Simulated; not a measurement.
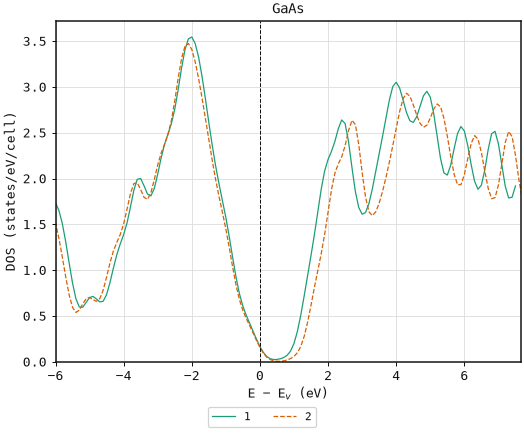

Total densities of states of wurtzite GaAs, space group P6_3mc (No. 186), 4 atoms in the cell (a = 3.994 Å, c = 6.586 Å (hexagonal axes)), by two methods on the same cell. The DOS curves are built from the levels of the k mesh with Gaussians 0.55 eV wide, which also blur the band edges; ripples of that width can come from the mesh. Each is counted from its own valence-band top.

> Which curve is which? The methods: r2SCAN, revPBE.

1 is revPBE; 2 is r2SCAN. revPBE gives a gap of 0.56 eV and r2SCAN gives a gap of 0.97 eV.

Settings. revPBE: built-in PAW, no spin polarisation, no spin-orbit coupling, 8×8×4 k mesh, 420 eV cutoff, Fermi-Dirac smearing of 0.05 eV. r2SCAN: built-in PAW, no spin polarisation, no spin-orbit coupling, 8×8×4 k mesh, 500 eV cutoff, Fermi-Dirac smearing of 0.05 eV.

Gaps are the smallest over all k points computed. The cell is at 0 GPa in r2SCAN and 4 GPa in revPBE. Spin-orbit coupling is left out, which matters for As. The PAW data sets were made with another functional. LDA, GGA and most meta-GGA functionals understate gaps. The usual form of GaAs is zincblende.

Wall time of the runs with 4 atoms in the input: revPBE band structure, 43 s on 2 threads of Intel Xeon at 2.5 GHz (Skylake/Cascade Lake); r2SCAN band structure, 48 s on one thread of Intel Xeon at 2.3 GHz. Each time covers all that its run computed. The hosts were shared, so the times are rough. The program was a development build.
